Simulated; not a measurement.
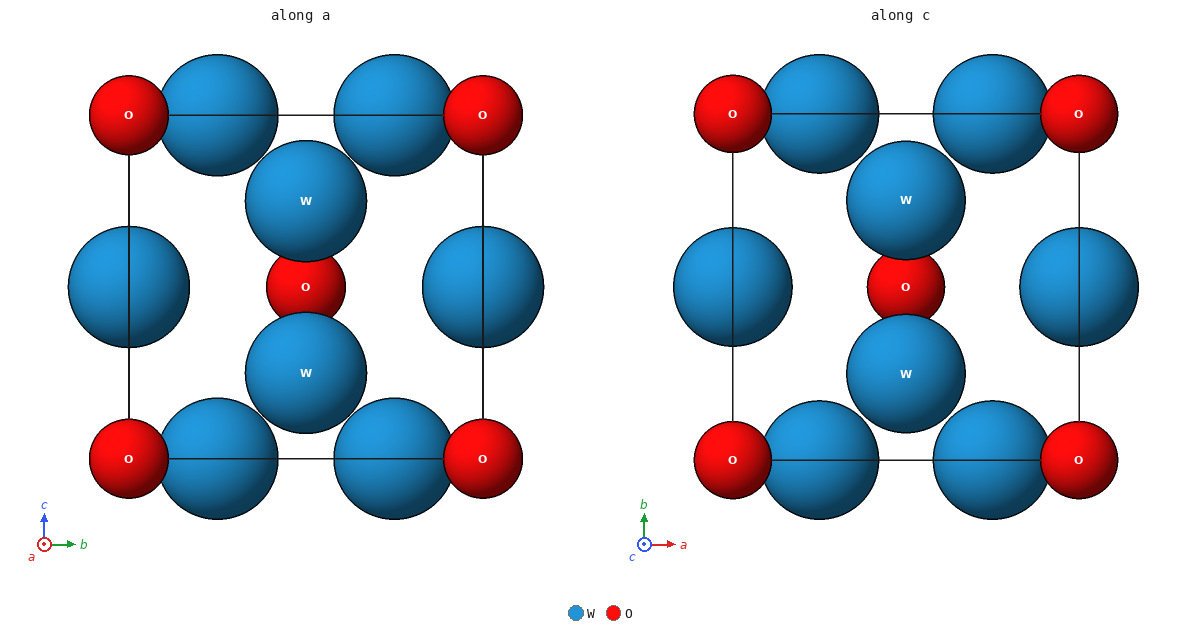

We look at a spheres-only model of the crystal along the a axis and along the c axis. Thin lines show the simulation cell, with boundary atoms drawn in all their periodic places.

This input was run:
```yaml
crystal:
  lattice:
    - [4.831349666, 0.0, 0.0]
    - [0.0, 4.831349666, 0.0]
    - [0.0, 0.0, 4.686409176]
  atoms:
    - { symbol: W, position: [0.5, 0.75, 0.0] }
    - { symbol: W, position: [0.0, 0.5, 0.75] }
    - { symbol: W, position: [0.25, 0.0, 0.5] }
    - { symbol: W, position: [0.5, 0.25, 0.0] }
    - { symbol: W, position: [0.0, 0.5, 0.25] }
    - { symbol: W, position: [0.75, 0.0, 0.5] }
    - { symbol: O, position: [0.5, 0.5, 0.5] }
    - { symbol: O, position: [0.0, 0.0, 0.0] }
basis:
  ecutwfc: 420
kpoints:
  mp_grid: { grid: [8, 8, 8] }
hamiltonian:
  xc: pbesol
scf:
  occupations: { method: gaussian, width: 0.15 }
output:
  forces: true
  stress: true
  eigenvalues: true
```
Run as:
```sh
dft run input.yaml --threads 2 --pin off --max-ram 5120MiB --backend cpu --events-out ev --progress --plain --runs-dir out
```

Level of theory and settings: unnamed code, DFT PBEsol, scalar-relativistic, plane waves, PAW, an energy cutoff of 420 eV, an 8×8×8 grid in reciprocal space, Gaussian smearing of 0.15 eV, no spin polarisation.

### What is the band gap, if any?

A metal: bands cross the Fermi level.

### Under what pressure is the structure?

The computed pressure is 8.4 GPa (compressed: it would expand). The stress isn't hydrostatic: its largest component is 11.1 GPa in size.

Its origin is a structure listed in the Materials Project. The cell was then strained or its atoms displaced on purpose. It was run through an electronic-structure code as a DFT input.

At this level of theory the run's own cell isn't at rest (compressed, at 8 GPa), so its distances can differ from those at equilibrium, the more so the softer the solid.

Time and hardware: the PBEsol single point behind this (8 atoms in its input) took 11 s of wall time on 2 threads of Intel Xeon at 2.7 GHz, with a peak memory of 0.64 GiB. The host was shared with other jobs. The program was a development build.
